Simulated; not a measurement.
System: WS₂, space group R3m (No. 160).

Starting cell:
```
W S
1.0
     1.56113    0.90132    5.75058
    -1.56113    0.90132    5.75058
     0.00000   -1.80264    5.75058
W S
1 2
Direct
  0.99938 0.99938 0.99938
  0.75718 0.75718 0.75718
  0.57473 0.57473 0.57473
```

Computed with an electronic-structure code: optical phonons of an insulator on the approach to the zone centre along x, y and z with the field of polar modes, imaginary frequencies are negative; plane waves with PAW datasets. Level: PBE with D3(BJ), no spin polarisation.

wave cutoff 420 eV; k mesh 12×12×12; occupations fixed; pressure 5 GPa.

Predict the polar optical modes, transverse and longitudinal, for each direction of approach to the zone centre.

Along x the polar lines lie at 357.9, 358.6, 435.4, 441.8 cm⁻¹; along y the polar lines lie at 357.9, 358.6, 435.4, 441.8 cm⁻¹; along z the polar lines lie at 357.9, 435.6, 443.6 cm⁻¹ (lines above 2 % of the strongest).

| at | frequency (cm⁻¹) | degeneracy | dipole strength ((D/Å)²/amu) |
| --- | --- | --- | --- |
| x | 306.8 | 1 | 0.001 |
| x | 306.8 | 1 | 0.001 |
| x | 357.9 | 1 | 0.161 |
| x | 358.6 | 1 | 0.161 |
| x | 435.4 | 1 | 0.047 |
| x | 441.8 | 1 | 0.311 |
| y | 306.8 | 1 | 0.001 |
| y | 306.8 | 1 | 0.001 |
| y | 357.9 | 1 | 0.161 |
| y | 358.6 | 1 | 0.161 |
| y | 435.4 | 1 | 0.047 |
| y | 441.8 | 1 | 0.311 |
| z | 306.8 | 2 | 0.001 |
| z | 357.9 | 2 | 0.322 |
| z | 435.6 | 1 | 0.028 |
| z | 443.6 | 1 | 0.33 |

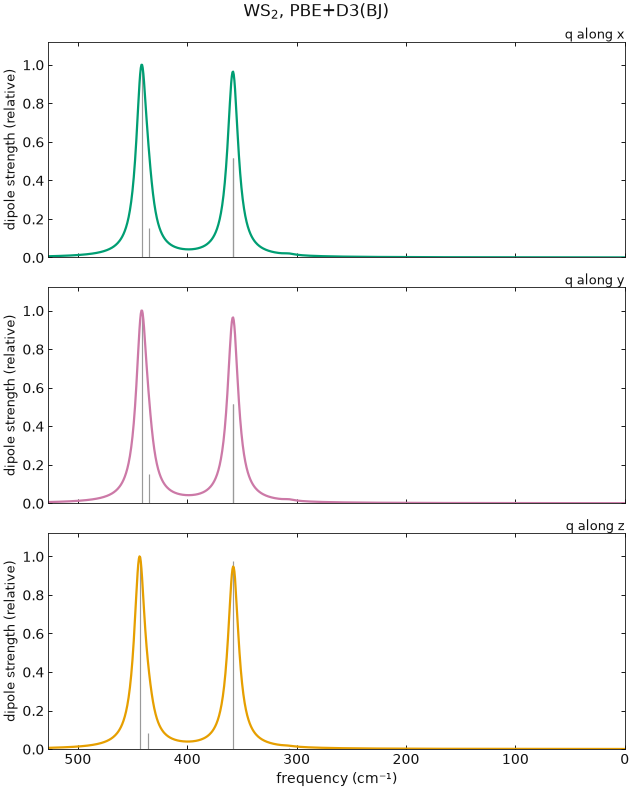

Lines are broadened by Lorentzians of 12 cm⁻¹ full width; each panel is scaled to its strongest line.

Keep in mind: a crossing between the sampled k points may be missed; gap may have closed between mesh points.

The PBE+D3(BJ) phonon run behind this took 14 min of wall time on one thread of Arm Neoverse V1, with a peak memory of 1.7 GiB. Command: `dft run input.yaml --threads 1 --pin off --max-ram 3072MiB --backend cpu --events-out ev --progress --plain --runs-dir out`. The host was shared with other jobs. The program was a development build.
